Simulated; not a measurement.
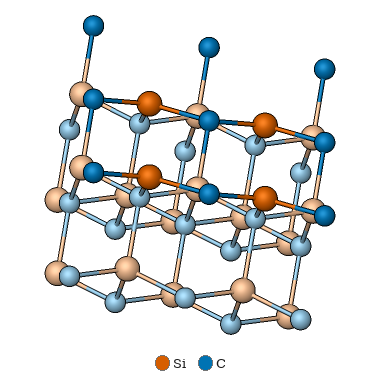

The system is F on a SiC(110) slab cut from the F-43m phase, its upper half relaxed before the scan (32 atoms of substrate and one adsorbate in a 2 × 2 cell); the picture shows it without the atoms that are moved over the map. 
- F is moved over the surface cell; relaxed at each place: the height of the adsorbate's atoms; substrate rigid; the origin of the map has the adsorbate above C29.
- Places are given modulo a cell vector. The map is drawn in real space over the plane of the surface.
- Grid: 6 × 6 points; 24 points were computed and 12 follow by symmetry.
- Places are given in fractions of the 1 × 1 surface cell.
- Energies are in eV, from the lowest grid point.
- Energies and slopes of some neighbouring points disagree (a jump in structure or state, or too coarse a mesh). The magnetic moment jumps between some neighbouring points.
- All numbers below come from an electronic-structure code, DFT PBE, scalar-relativistic, plane waves, PAW. Settings: cutoff 420 eV, k-mesh 5×3×1, gaussian smearing 0.05 eV, spin-polarised.

Range: position of F33 along the first surface vector from 0.000 to 0.833; position of F33 along the second surface vector from 0.000 to 0.833.

### Predict the map.

The lowest grid point is at (3/6, 2/6) of the cell vectors [nearest 1 Si at 1.66 Å]. The highest grid point, (3/6, 5/6) of the cell vectors [nearest 2 C at 2.31 Å], lies 2.69 eV above the lowest. At the lowest point the adsorbate has 1 Si at 1.66 Å as nearest neighbours, at the highest 2 C at 2.31 Å. Its relaxed height above the top atom is 1.30 Å at the lowest and 1.56 Å at the highest point.

```
second ↓, first →   0/6   1/6   2/6   3/6   4/6   5/6
              5/6  1.33  1.71  2.38  2.69  2.38  1.71
              4/6  1.93  1.98  2.04  2.20  2.04  1.98
              3/6  1.66  1.30  0.55  0.21  0.55  1.30
              2/6  2.07  1.53  0.44  0.00  0.44  1.53
              1/6  2.35  2.08  1.41  1.08  1.41  2.08
              0/6  2.03  2.12  2.15  2.22  2.15  2.12
```

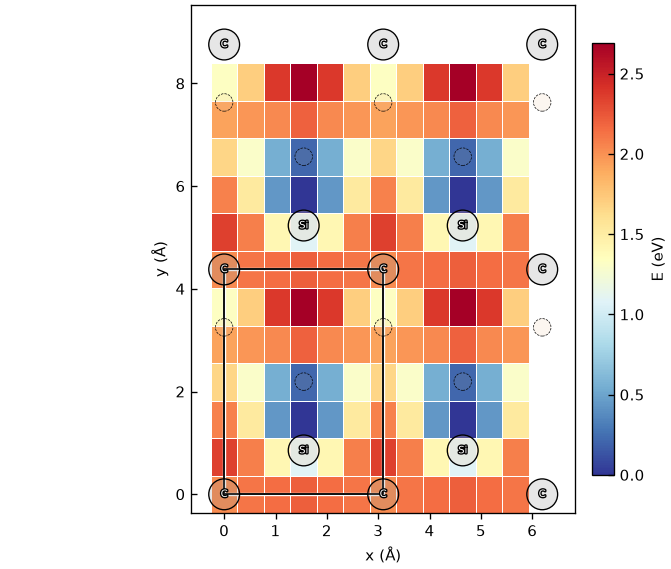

Drawn: one coloured cell a grid point, labelled circles for the atoms of the top layer and small ones for the second layer, the outline of one cell of the 2 × 2 shown.

Time for the 24 points that were run: 74 min on 4 threads of Intel(R) Xeon(R) 6975P-C (Granite Rapids), with other jobs on the host.

PAW datasets: the set soft_1.
